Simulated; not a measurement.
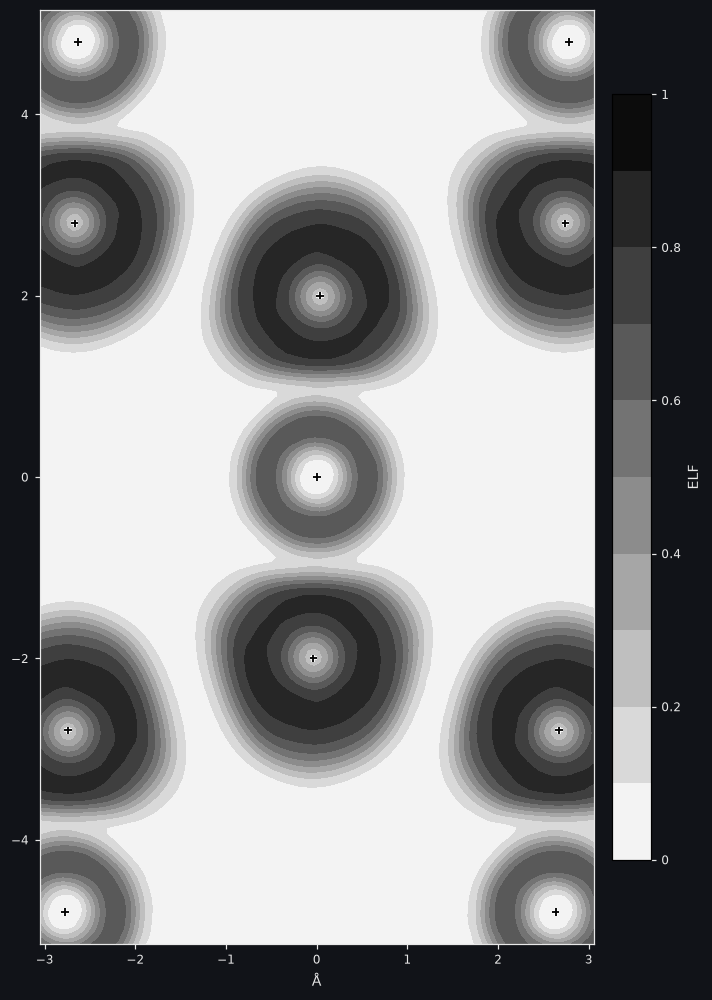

The electron localisation function on a plane through atoms (crosses mark nuclei in the plane).

The calculation used DFT r2SCAN, scalar-relativistic, plane waves, PAW.

Candidates:
A. TiO$_{2}$, a = 5.41 Å, b = 5.41 Å, c = 5.47 Å, α = 90.00°, β = 118.77°, γ = 90.00°. Space group C2/c; a cell that goes back to a database of computed crystals (as listed there, or changed since), not necessarily the ambient phase; computed pressure about −6 GPa in this cell; computed without spin polarisation.
B. CdTe, a = 6.56 Å, b = 6.56 Å, c = 6.56 Å, α = 90.00°, β = 90.00°, γ = 90.00°. Space group F-43m.
C. BAs, a = 4.78 Å, b = 4.78 Å, c = 4.78 Å, α = 90.00°, β = 90.00°, γ = 90.00°. Space group F-43m.

Which candidate gave the map?

Candidate A: TiO$_{2}$ on the (010) plane of the conventional cell, which holds Ti and O. Ti–O (2.00 Å): the ELF peaks at about 0.85 in the valence shell of O, 0.6 Å from its nucleus, and is about 0.20 at the midpoint: no localised pair shows between them.

Wall times: r2SCAN single point (2 runs, 2 to 6 atoms), 2.5 to 11 s each on one thread of Intel Xeon 6975P-C (Granite Rapids); r2SCAN cell relaxation (2 atoms), 71 s on one thread of Arm Neoverse V1. Each time covers all that its run computed. The hosts were shared with other jobs. The program was a development build.
